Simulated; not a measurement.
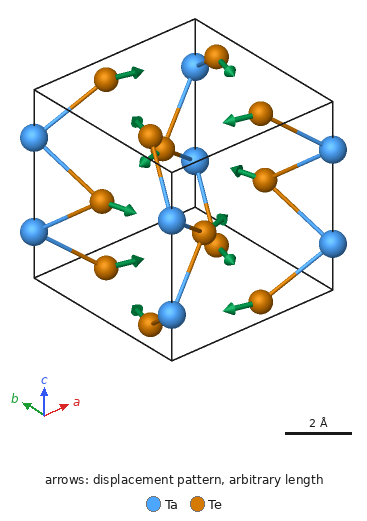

One vibrational mode of solid TaTe4 at the zone centre. Displacements are drawn as green arrows; their common scale and sign are arbitrary. The picture is a ball-and-stick view of the cell of the calculation, seen from a free direction.

Theory: DFT PBEsol, scalar-relativistic, plane waves, PAW. Settings: plane-wave cutoff 420 eV; k-point mesh 6 × 6 × 6; occupations fermi dirac; smearing width 0.15 eV; no spin polarisation.

The frequencies depend somewhat on the k-mesh and the smearing.

Give the symmetry, activity and frequency of this mode.

This is the A₁g mode at 149 cm⁻¹, optical level 14 of 20, counted from below, Raman-active by symmetry. The Ta atoms stay at rest; atoms of one kind move against one another, with no net shift of their sublattice.

Cost: the PBEsol phonon run behind this took 40 min of wall time on 2 threads of Arm Neoverse V2, with a peak memory of 6.4 GiB. The host was shared, so the time is rough. The program was a development build.
